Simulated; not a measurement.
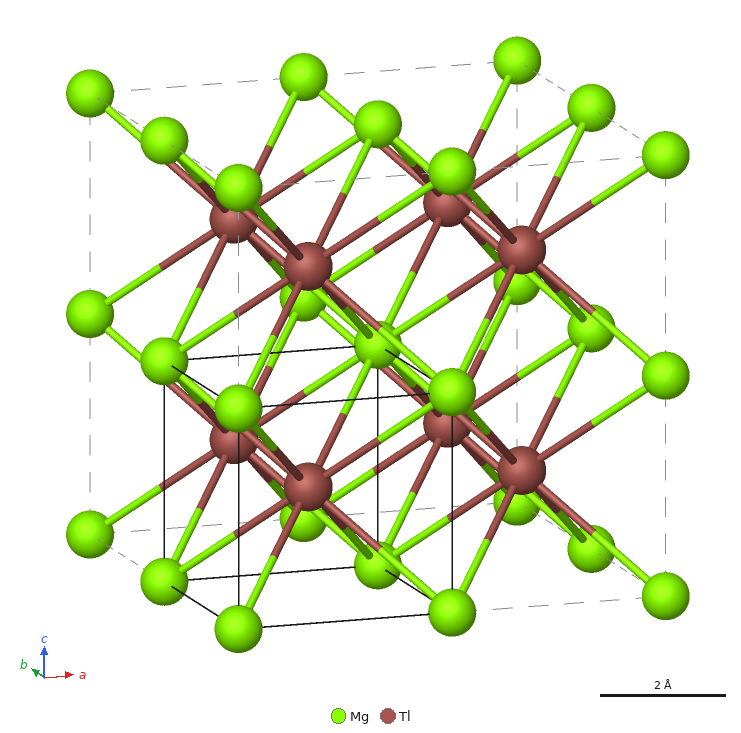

Drawn in the ball-and-stick manner and seen slightly off an axis. The conventional unit cell (solid box) is repeated to 2×2×2 cells. Cell: a = 3.635 Å, b = 3.635 Å, c = 3.635 Å, α = 90.00°, β = 90.00°, γ = 90.00°.

Composition: MgTl. The lattice is primitive cubic and the space group Pm-3m (No. 221). Structure type: caesium chloride (CsCl, B2) type. In the cell are 1 Mg, 1 Tl, which makes 1 formula unit. Mg bonds to eight Tl in a cubic arrangement at about 3.1 Å. Around each Tl lie eight Mg in a cubic arrangement at about 3.1 Å. The bonds build a three-dimensional framework.

The structure was taken from a structure as deposited in the Crystallography Open Database. Earlier steps of the study may have refined or changed the cell and positions. The program was used for an electronic-structure calculation on it.

Timing: the PBE single point behind this (2 atoms in its input) needed 2.8 s (wall time) on one thread (processor not recorded). The program was a development build.
